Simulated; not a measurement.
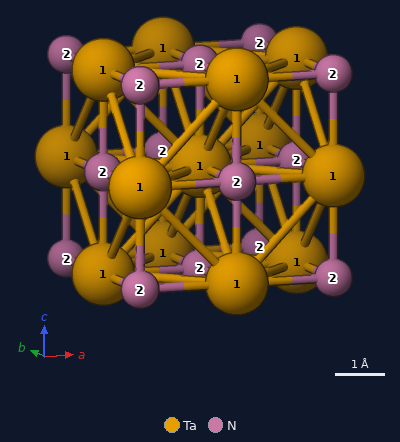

The input geometry (ball-and-stick view of the cell 4 times as large as that of the calculation, set on its symmetry axes, seen slightly off an axis; atoms are numbered from 1 in the order of the input). Near neighbours in the crystal (not all of them lie inside the picture): Ta has 6 N at 2.14 Å and 12 Ta at 3.02 Å; N has 6 Ta at 2.14 Å.

# TaN: phonon calculation

System: TaN (Fm-3m, 2 atoms in the cell).
Method: DFT PBE, scalar-relativistic, plane waves, PAW, no spin polarisation.

The structure derives from an entry of the Crystallography Open Database. It belongs to a series of runs on one base structure; here: zone-centre phonons at 40 GPa. Figures and captions count atoms from 1; the log counts them from 0 in places.

Output:
```
Engine: dft, x86_64-unknown-linux-gnu
Pseudopotentials: kind: paw
Pseudopotential: Ta, paw, valence charge 13, recommended cutoff 420 eV (normal), Ta.paw
Pseudopotential: N, paw, valence charge 5, recommended cutoff 420 eV (normal), N.paw
Functional definition: PBE
  parameter kappa = 0.804
  parameter beta = 0.06672455060314922
  exchange = pbe_x(kappa = kappa, mu = beta*pi^2/3)
  correlation = pbe_c(beta = beta)
Crystal: 2 atoms, lattice volume = 19.550 Å³
Basis set: ecut = 420 eV, 387 PW (Γ), exchange–correlation on 48×48×48 points (8 copies of the dense FFT grid, shifted against one another)
Bands: 13, of which v1, the nominal top of the filled ones, is band 9 counted from 1 (8 counted from 0)
Symmetry: 48 space group operations
k-points: 349 of 4096 (irreducible under 8 space group operations, time reversal used)
Non-local potential: Ta, projectors of the file, l = 0: 3, l = 1: 2, l = 2: 2, l = 3: 1
Non-local potential: N, projectors of the file, l = 0: 2, l = 1: 2, l = 2: 1
PAW form: soft (Blöchl's): semilocal exchange-correlation on the pseudo side does not see the compensation charge
PAW one-centre angular grid: Ta, 590 points (default); XC on 64 Gauss nodes
PAW one-centre angular grid: N, 110 points (default); XC on 64 Gauss nodes
Initial density: superposition of atomic densities (neutral atoms: chi_scale 0, normalization atom), corrected by the library's trained network
Initial wavefunctions: pseudopotential atomic-orbital guess
Functional: x = pbe(κ = 0.804, μ = 0.2195149727645171), c = pbe(β = 0.06672455060314922)
SCF iter   1: F=—  HF=-10317.718515 eV  |F-HF|=—  |Δ(HF+E_count)|=         —  Δρ=2.95e-3  dr2=1.70e-3  ethr=1.77e-3  ⟨swp⟩=5.2  Hψ=53029  notcnv=0  defer=136
automatic band count: the SCF goes on with 17 bands, as 13 were too few: the levels above may hold too much charge
preconditioner: auto → none  [metal: Δε(μ)=0.012 eV  Ē_g=16.634 eV  σ=0.150 eV  W_gap=0.02  n_scr=8 (ndim 8)  ℏωp=26.6 eV  f_vac=0.000  D(μ)=0.77/eV (n_scr^D=8)  sad-step TF]
SCF iter   2: F=—  HF=-10317.718203 eV  |F-HF|=—  |Δ(HF+E_count)|=   3.13e-4  Δρ=1.97e-3  dr2=8.25e-4  ethr=9.43e-6  ⟨swp⟩=1.3  Hψ=8859  notcnv=0  defer=132
SCF iter   3: F=—  HF=-10317.718122 eV  |F-HF|=—  |Δ(HF+E_count)|=   8.08e-5  Δρ=3.30e-4  dr2=1.54e-5  ethr=4.59e-6  ⟨swp⟩=2.0  Hψ=7031  notcnv=0  defer=132
SCF iter   4: F=—  HF=-10317.718119 eV  |F-HF|=—  |Δ(HF+E_count)|=   3.13e-6  Δρ=3.06e-5  dr2=4.72e-8  ethr=8.55e-8  ⟨swp⟩=2.0  Hψ=6568  notcnv=0  defer=132
SCF iter   5: F=—  HF=-10317.718120 eV  |F-HF|=—  |Δ(HF+E_count)|=   9.63e-7  Δρ=8.63e-6  dr2=7.65e-9  ethr=2.62e-10  ⟨swp⟩=2.0  Hψ=8485  notcnv=0  defer=132
SCF iter   6: F=—  HF=-10317.718120 eV  |F-HF|=—  |Δ(HF+E_count)|=  7.69e-10  Δρ=1.33e-6  dr2=2.10e-10  ethr=4.25e-11  ⟨swp⟩=1.4  Hψ=6175  notcnv=0  defer=132
SCF iter   7: F=-10317.718120 eV  HF=-10317.718120 eV  |F-HF|=1.09e-11  |Δ(HF+E_count)|=  7.46e-11  Δρ=2.56e-7  dr2=5.01e-12  ethr=1.00e-12  ⟨swp⟩=8.9  Hψ=25558  notcnv=0
SCF 1 converged in 7 iterations: F = -10317.718120 eV  dr2 = 5.01e-12
  greatest PAW one-centre occupation: 0.999 electrons in one spin orbital (limit 2), on the Ta atom at site 0 (counted from 0), in its partial waves of l = 0
DFPT response loops at Γ: preconditioner auto → Kerker (q_TF=auto, 2.691 Å⁻¹) (partly filled bands, converged f_vac=0.000); β = 1.00, the filter's whole step (`scf.mixing.beta` (0.50) is not read by the response loops under this deck's `scf.mixing.preconditioner`; to damp them name `kerker` or `kerker_dos`, under which they read `scf.mixing.beta`, and type it under 1.00, their step now; both keys bind the ground state too); Broyden in place of MSR1
SCF converged after 7 iterations
Free energy (F): -10317.718120 eV
Harris-Foulkes:  -10317.718120 eV  (|F-HF|=1.09e-11)
Internal energy: -10317.662234 eV  (E = F + TS)
E sigma→0 (E₀):  -10317.690177 eV
Entropy (-TS):   -0.055886 eV (-27.943 meV/atom)
Fermi energy:    23.736731 eV
--- Per-component energies (eV) ---
  E_band       = -10.959093
  E_kinetic    = 508.324707
  E_local      = -526.101236  (includes V_loc(G=0)·N_el)
  E_nonlocal   = 61.440572
  E_hartree    = 182.456688
  E_xc         = -282.231971
  E_vxc        = -285.446250  (∫ρ·V_xc dr)
  E_paw        = -8525.481348  (= ΣΔE_a)
  E_vpaw       = -134.090560  (= ΣTr[D̂ρ^β])
  E_aug_tail   = 0.000283  (compensation charges beyond the density's cutoff)
  E_ewald      = -1736.069929
  E_smearing   = -0.055886  (= −TS)
  E_closure    = 0.000000  (closes the sum)
  Σ components = -10317.718120   (vs F -10317.718120, Δ=0.00e0)
--- Band table (eV; the first three rows and the last of 349) ---
  k-point 0: bands = ["-45.5933", "-11.8112", "-11.8112", "-11.8112", "4.2007", "19.6688", "19.6688", "19.6688", "21.3979", "21.3979", "21.3979", "23.8440", "23.8440", "25.9912", "32.9129", "49.4915", "49.4915"]
  k-point 1: bands = ["-45.5901", "-11.8605", "-11.8153", "-11.8153", "4.3122", "19.1282", "19.2878", "19.2878", "21.5746", "21.5746", "21.6584", "24.2817", "24.2817", "26.2737", "33.2386", "47.8580", "48.6740"]
  k-point 2: bands = ["-45.5809", "-11.9984", "-11.8269", "-11.8269", "4.6332", "18.0389", "18.5060", "18.5060", "21.9829", "21.9829", "22.0469", "25.3399", "25.3399", "27.0048", "34.1475", "45.4951", "46.8991"]
  k-point 348: bands = ["-45.4799", "-12.5021", "-12.5021", "-12.2355", "6.2645", "15.7471", "16.6317", "16.6317", "23.5246", "23.5246", "27.8251", "28.5747", "28.9508", "34.8426", "36.5774", "36.5774", "40.3006"]
--- Phonons (Γ-DFPT): 2 representative perturbations + reference, on 349 of 4096 k-points (Σ response iterations 6) ---
  k mesh reduced under 8 symmetry operations, with k and −k counted as one. Each operation leaves every solved perturbation unchanged. A smaller set is not used because it would not reduce the number of displacements times k-points to solve
  ASR residual: 8.945e-4 → 0.000e0 eV/Å²; symmetrization residual: 1.795e-6 eV/Å²
  ASR residual per site (eV/Å²): 8.94e-4 8.09e-5
  Γ frequencies (cm⁻¹): 0.00 0.00 0.00 506.52 506.52 506.52
  non-analytic LO–TO correction: not included (Born effective charges unavailable; polar crystals: no LO–TO splitting at Γ)
```

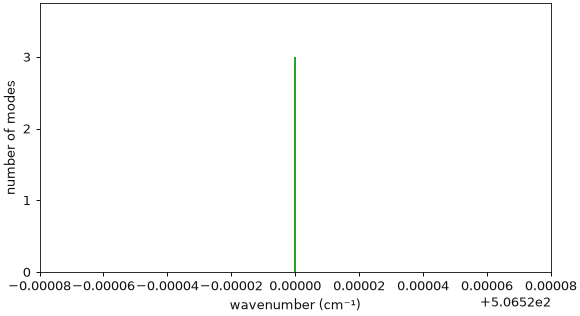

Optical phonons at the zone centre (no LO–TO term); neighbouring modes closer than 3 cm⁻¹ are counted in one stick. 3 modes from 507 to 507 cm⁻¹, none imaginary.

This output came from the following input.

The input:
```yaml
crystal:
  lattice:
    - [0.0, 2.1381461726, 2.1381461726]
    - [2.1381461726, 0.0, 2.1381461726]
    - [2.1381461726, 2.1381461726, 0.0]
  atoms:
    - { symbol: Ta, position: [0.5, 0.5, 0.5] }
    - { symbol: "N", position: [0.0, 0.0, 0.0] }
basis:
  ecutwfc: 420
kpoints:
  mp_grid: { grid: [16, 16, 16] }
hamiltonian:
  xc: pbe
scf:
  occupations: { method: fermi_dirac, width: 0.15 }
output:
  eigenvalues: true
phonons:
  method: dfpt
  eigenvectors: true
```

Launched with:
```bash
dft run input.yaml --threads 1 --pin off --max-ram 3072MiB --backend cpu --events-out ev --progress --plain --runs-dir out
```

Results in brief:

| quantity | value |
| --- | --- |
| outcome | converged |
| space group (tolerance 0.01 Å) | Fm-3m (225) |
| electrons treated | 18 |
| free energy | −10317.7181 eV |
| Fermi energy | 23.737 eV |
| gap on the k-point mesh | none (metallic) |
| hardware | 1 thread of Intel Xeon @ 2.50GHz (Skylake/Cascade Lake), 189 GiB of memory available, shared host |
| wall time | 60 s |
| peak memory | 0.61 GiB |

Notes:

Results are sensitive to the k-point mesh. Spin–orbit coupling is left out, which matters for Ta.
